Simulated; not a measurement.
**A series of single points on MgO**

System: MgO (Amm2, 4 atoms in the cell).
Method: DFT r2SCAN, scalar-relativistic, plane waves, PAW, no spin polarisation.

The 7 runs differ only in the geometry, by a shift of atoms along one path in a fixed cell. The shift s is measured from run 4: O4 moves along the Cartesian direction (0.00, 1.00, 0.00), and O3 with it in fixed proportion. The structure derives from a Materials Project entry.

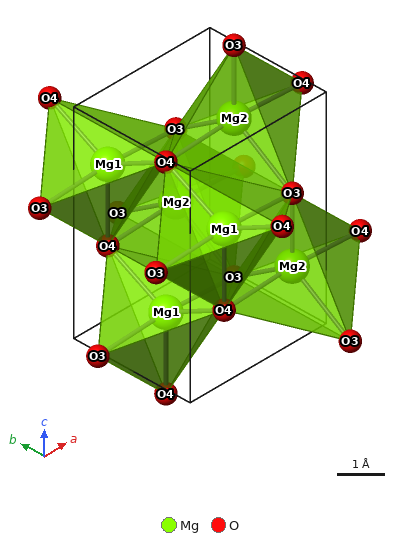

Figure 1. The structure of run 4 (polyhedral view of the cell 2 times as large as that of the calculation, set on its symmetry axes, seen at an oblique angle; polyhedra are completed across the faces of the cell; atoms are numbered from 1 in the order of the input).

**Input of run 4**
```yaml
crystal:
  lattice:
    - [3.4841042127, 0.0, 0.0]
    - [-1.7420521064, 3.0173227576, 0.0]
    - [0.0, 0.0, 4.1856875957]
  atoms:
    - { symbol: Mg, position: [0.6666666667, 0.3333333333, 0.75] }
    - { symbol: Mg, position: [0.3333333333, 0.6666666667, 0.25] }
    - { symbol: O, position: [0.6480243123, 0.2960486247, 0.25] }
    - { symbol: O, position: [0.314690979, 0.629381958, 0.75] }
basis:
  ecutwfc: 500
kpoints:
  mp_grid: { grid: [6, 6, 6] }
hamiltonian:
  xc: r2scan
scf:
  occupations: { method: gaussian, width: 0.05 }
output:
  forces: true
  stress: true
  eigenvalues: true
```

Command:
```bash
dft run input.yaml --threads 1 --pin off --max-ram 2560MiB --backend cpu --events-out ev --progress --plain --runs-dir out
```

Lattice vectors (Å) and fractional positions of run 4:
```
   3.484104    0.000000    0.000000
  -1.742052    3.017323    0.000000
   0.000000    0.000000    4.185688
Mg  0.666667  0.333333  0.750000
Mg  0.333333  0.666667  0.250000
O   0.648024  0.296049  0.250000
O   0.314691  0.629382  0.750000
```

Run 2 differs from it as follows:
```diff
-    - { symbol: O, position: [0.6480243123, 0.2960486247, 0.25] }
-    - { symbol: O, position: [0.314690979, 0.629381958, 0.75] }
+    - { symbol: O, position: [0.629381958, 0.258763916, 0.25] }
+    - { symbol: O, position: [0.2960486247, 0.5920972493, 0.75] }
```

**Results, with one run withheld**

```tsv
run	shift s of O4 (Å)	free energy per atom, from the lowest run given (meV)	pressure (GPa)	gap on the mesh (eV)	force along the path (eV/Å)
1	−0.1500	168.86	6.45	4.03	5.740
2	−0.1125	?	?	?	?
3	−0.0750	80.61	3.21	4.06	3.748
4	0.0000	26.06	1.15	4.08	2.117
5	0.0375	9.68	0.52	4.09	1.385
6	0.0750	0.00	0.15	4.09	0.684
7	0.2625	49.52	2.04	4.07	−2.898
```

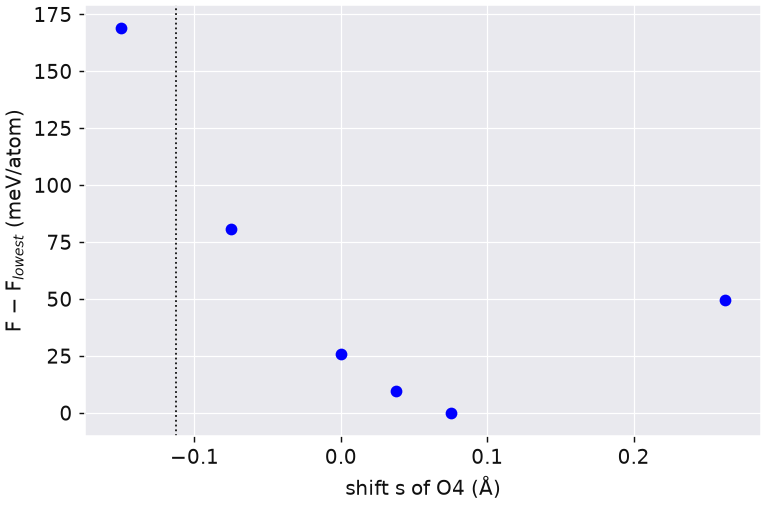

Figure 2. Free energy per atom of the runs given; the dotted line marks run 2.

What should run 2 give?

A cubic polynomial in the coordinate, fitted to the 6 runs given, misses them by at most 0.35 meV per atom. With x = s − 0.0250, it reads F = 14.075 − 400.98 x + 2571.6 x² − 1074.4 x³ (meV per atom). At run 2 it gives 120.62 meV per atom, and the run itself gives 120.08. The slope of the fit gives a force −dF/ds of 4.676 eV/Å along the path (summed over the atoms that move), and the printed forces give 4.687 eV/Å. The fit has its minimum at s = 0.1072 Å. The gap on the mesh lies between 4.03 eV (run 1) and 4.09 eV (run 6); run 2 has 4.05 eV. These are gaps of this functional on this mesh, which can miss the band edges; they aren't the measured gap.

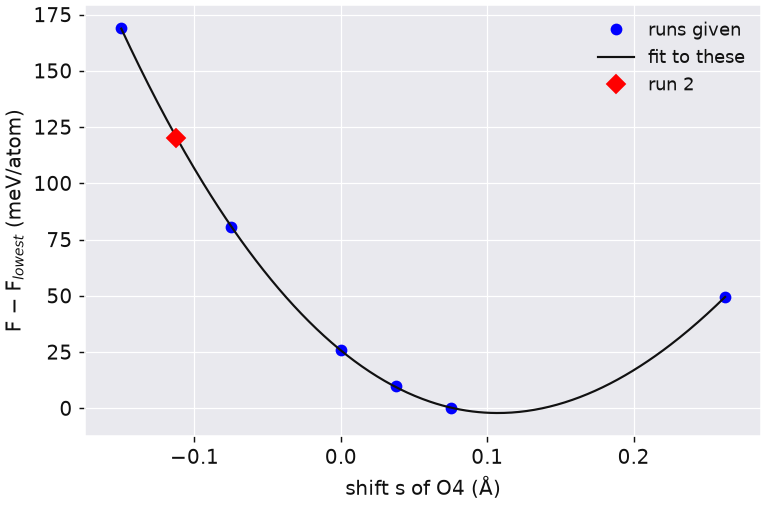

Figure 3. The fit and the withheld run.

**Output, shortened to warnings, some set-up lines, iterations and results (run 2)**
```
Basis set: ecut = 500 eV, 1131 PW (Γ), exchange–correlation on 108×108×128 points (64 copies of the dense FFT grid, shifted against one another)
Symmetry: 4 space group operations
k-points: 52 of 216 (time reversal used)
Initial density: superposition of atomic densities (neutral atoms: chi_scale 0, normalization atom), corrected by the library's trained network
[...]
SCF iter   1: F=—  HF=-4995.790103 eV  |F-HF|=—  |Δ(HF+E_count)|=         —  Δρ=9.36e-3  dr2=2.10e-2  dr2_τ=1.48e-1  ethr=1.77e-3  ⟨swp⟩=6.0  Hψ=4974  notcnv=0
SCF iter   2: F=—  HF=-4995.928667 eV  |F-HF|=—  |Δ(HF+E_count)|=   1.39e-1  Δρ=4.71e-3  dr2=5.97e-3  dr2_τ=3.79e-4  ethr=6.57e-5  ⟨swp⟩=2.8  Hψ=2554  notcnv=0
SCF iter   3: F=—  HF=-4995.928778 eV  |F-HF|=—  |Δ(HF+E_count)|=   1.12e-4  Δρ=1.62e-3  dr2=4.14e-4  dr2_τ=7.10e-5  ethr=1.87e-5  ⟨swp⟩=2.6  Hψ=1766  notcnv=0
SCF iter   4: F=—  HF=-4995.928812 eV  |F-HF|=—  |Δ(HF+E_count)|=   3.40e-5  Δρ=5.27e-4  dr2=1.35e-4  dr2_τ=2.02e-5  ethr=1.29e-6  ⟨swp⟩=2.0  Hψ=1455  notcnv=0
SCF iter   5: F=—  HF=-4995.928783 eV  |F-HF|=—  |Δ(HF+E_count)|=   2.94e-5  Δρ=1.02e-4  dr2=2.81e-6  dr2_τ=4.08e-7  ethr=4.23e-7  ⟨swp⟩=2.0  Hψ=1423  notcnv=0
SCF iter   6: F=—  HF=-4995.928784 eV  |F-HF|=—  |Δ(HF+E_count)|=   1.10e-6  Δρ=2.11e-5  dr2=1.17e-7  dr2_τ=1.24e-8  ethr=8.77e-9  ⟨swp⟩=2.9  Hψ=1781  notcnv=0
SCF iter   7: F=-4995.928784 eV  HF=-4995.928784 eV  |F-HF|=1.66e-8  |Δ(HF+E_count)|=   3.55e-8  Δρ=9.29e-6  dr2=3.23e-8  dr2_τ=3.06e-9  ethr=3.13e-10  ⟨swp⟩=4.1  Hψ=3414  …
SCF 1 converged in 7 iterations: F = -4995.928784 eV  dr2 = 3.23e-8
SCF converged after 7 iterations
Free energy (F): -4995.928784 eV
Harris-Foulkes:  -4995.928784 eV  (|F-HF|=1.66e-8)
Internal energy: -4995.928784 eV  (E = F + TS)
E sigma→0 (E₀):  -4995.928784 eV
Fermi energy:    7.783364 eV
--- Per-component energies (eV) ---
  E_band       = -684.797456
  E_kinetic    = 512.631431
  E_local      = -3667.390132  (includes V_loc(G=0)·N_el)
  E_nonlocal   = 285.572667
  E_hartree    = 1310.036357
  E_xc         = -205.848501
  E_vxc        = -297.460081  (∫ρ·V_xc dr)
  E_paw        = -911.434067  (= ΣΔE_a)
  E_vpaw       = -157.730521  (= ΣTr[D̂ρ^β])
  E_aug_tail   = 0.002045  (compensation charges beyond the density's cutoff)
  E_vtau       = 19.505096  (kinetic-family band-sum trace: ∫τ·v_τ [+ j·A + Jᵃ·Aᵃ] dr)
  E_ewald      = -2319.382285
  E_core_change = -0.116298  (= ΣΔE_core)
  E_smearing   = -0.000000  (= −TS)
  E_closure    = -0.000000  (closes the sum)
  Σ components = -4995.928784   (vs F -4995.928784, Δ=0.00e0)
--- Forces (eV/Å), atoms counted from 1 ---
  atom   1  Mg     0.00000000    -1.49062182     0.00000000
  atom   2  Mg     0.00000000    -3.19699925     0.00000000
  atom   3  O     -0.00000000     3.20770103     0.00000000
  atom   4  O     -0.00000000     1.47961635     0.00000000
  max |Σ_I F_I| component: 3.04e-4 eV/Å
--- Stress (GPa, compression-positive) ---
        4.326784      -0.000000       0.000000
       -0.000000      10.640879       0.000000
        0.000000       0.000000      -0.949703
  P = ⅓ Tr σ = 4.6727 GPa (46.727 kbar)
```

Time and hardware: 7 timed runs behind this (r2SCAN single point; inputs of 4 atoms) needed 8.9 to 12 s of wall time each (median 9.8 s), on one thread of Arm Neoverse V2. The hosts were shared, and the program was a development build.
